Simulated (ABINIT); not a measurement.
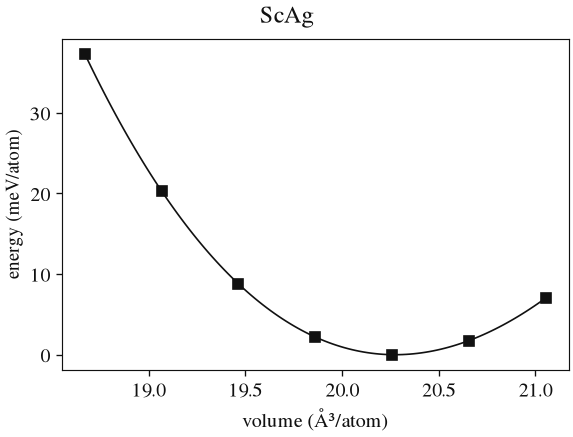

The plot gives the computed energy against volume for ScAg, space group Pm-3m (No. 221).

The given structure:
```cif
data_structure
_symmetry_space_group_name_H-M 'P 1'
_symmetry_Int_Tables_number 1
_cell_length_a 3.4120
_cell_length_b 3.4120
_cell_length_c 3.4120
_cell_angle_alpha 90.000
_cell_angle_beta 90.000
_cell_angle_gamma 90.000
_cell_volume 39.72
loop_
_atom_site_label
_atom_site_type_symbol
_atom_site_fract_x
_atom_site_fract_y
_atom_site_fract_z
_atom_site_occupancy
Ag1 Ag 0.00000 0.00000 0.00000 1
Sc1 Sc 0.50000 0.50000 0.50000 1
```

Method: plane-wave DFT, no spin polarisation; energies at scaled volumes of the given cell, shape and fractions fixed, counted from the fit's minimum, third-order Birch-Murnaghan fit (ABINIT 10.8.3). Level: PBE.

k mesh 8×8×8; occupations Fermi–Dirac; smearing width 0.05 eV; potentials JTH PAW PBE v2.0; wave cutoff 462.6 eV; program settings ecut fine grid 925.187 eV.

This calculation gives: equilibrium volume 20.27 Å³/atom and bulk modulus 80.7 GPa.

Now Sc is replaced by Zn on all its sites, which gives ZnAg in the same structure. The second calculation uses wave cutoff 598.6505 eV. How do these quantities change?

The equilibrium volume falls from 20.27 to 16.17 Å³/atom (−20 %) and the bulk modulus rises from 80.7 to 91.7 GPa (+14 %).

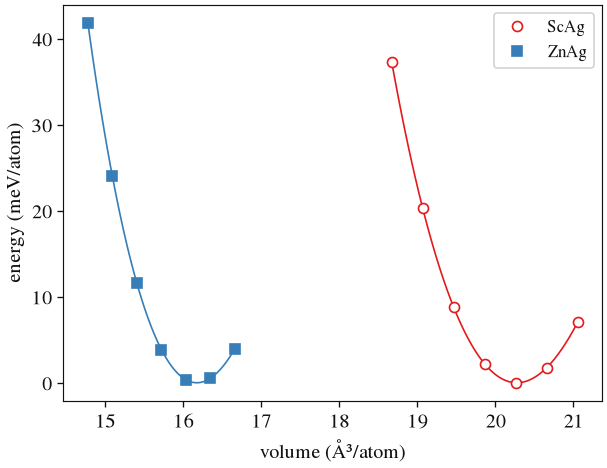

The two results together.

For both, limits of the calculation: pressures at fixed basis lie under the slope of the energies.

V0 and the bulk modulus come from third-order Birch–Murnaghan fits.

Of two timed runs behind this (PBE equation of state; inputs of 2 atoms), the shorter needed 91 s of wall time and the longer 3.9 min, on one thread of Arm Neoverse V1 or Arm Neoverse V2. Launch command: `abinit run.abi > log 2>&1`. The hosts were shared with other jobs.
